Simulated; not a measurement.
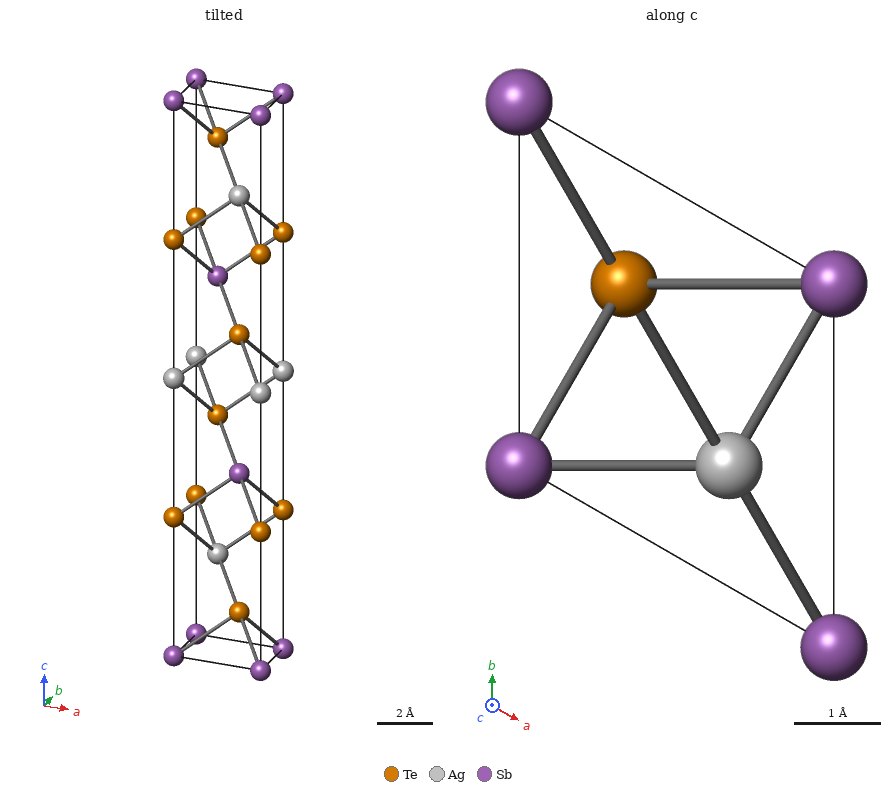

We look at a ball-and-stick model of the crystal slightly off an axis and along the c axis. The wireframe shows the conventional unit cell. Cell: a = 4.24 Å, b = 4.24 Å, c = 20.75 Å, α = 90.00°, β = 90.00°, γ = 120.00°.

The geometry is that of a measured structure from the Crystallography Open Database, scaled to 96.3 % of the listed volume, without relaxation. It went into a calculation with the program.

### What is this?

Formula: AgSbTe2. It belongs to space group R-3m (No. 166) and has a rhombohedral (trigonal R) lattice. This arrangement goes by the name α-NaFeO₂ type. One cell contains 3 Ag, 3 Sb, 6 Te, 12 atoms in all. Each Te atom is coordinated by three Ag and three Sb in an octahedral arrangement (about 3.0 Å to Ag, 3.0 Å to Sb). Ag is coordinated by six Te in an octahedral arrangement at about 3.0 Å. The Sb atoms are each bonded to six Te in an octahedral arrangement at about 3.0 Å. The bonds build a three-dimensional framework.

Theory: DFT, PAW plane waves, PBEsol, spin-orbit. Numerical settings: plane waves up to 420 eV, k-points about 0.29 Å⁻¹ apart, Fermi-Dirac smearing of 0.1 eV, no moments seeded, so the run stays non-magnetic, spinor wavefunctions.

### Classify it as metallic or gapped, with the value.

No gap: in this calculation bands cross the Fermi level.

### Give the Bader charge of each element.

Ag +0.08 e; Sb +0.52 e; Te -0.30 e.

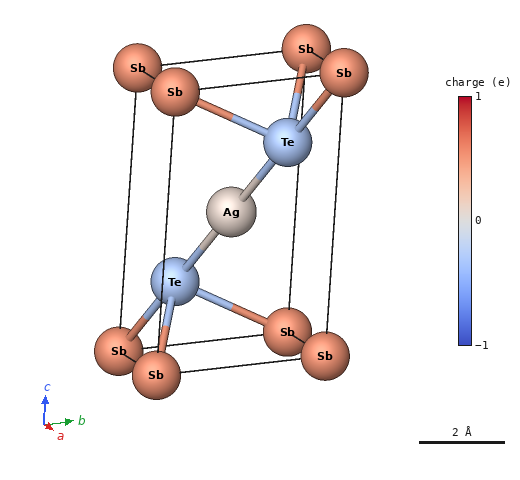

The atoms coloured by those charges. The run's cell of 4 atoms is drawn in a reduced setting, so axes and origin can differ from the first picture.

### Has the structure come to rest?

No. The largest force is 0.83 eV/Å, on Te. The pressure is 1.4 GPa, so the cell would expand.

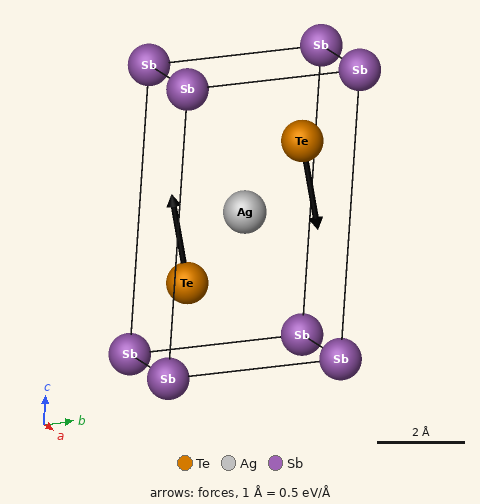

The forces as arrows. The run's cell of 4 atoms is drawn in a reduced setting, so axes and origin can differ from the first picture.

Run time: the run behind this (4 atoms in its input) needed 79 s of wall time on 2 threads (processor not recorded). The program was a development build.
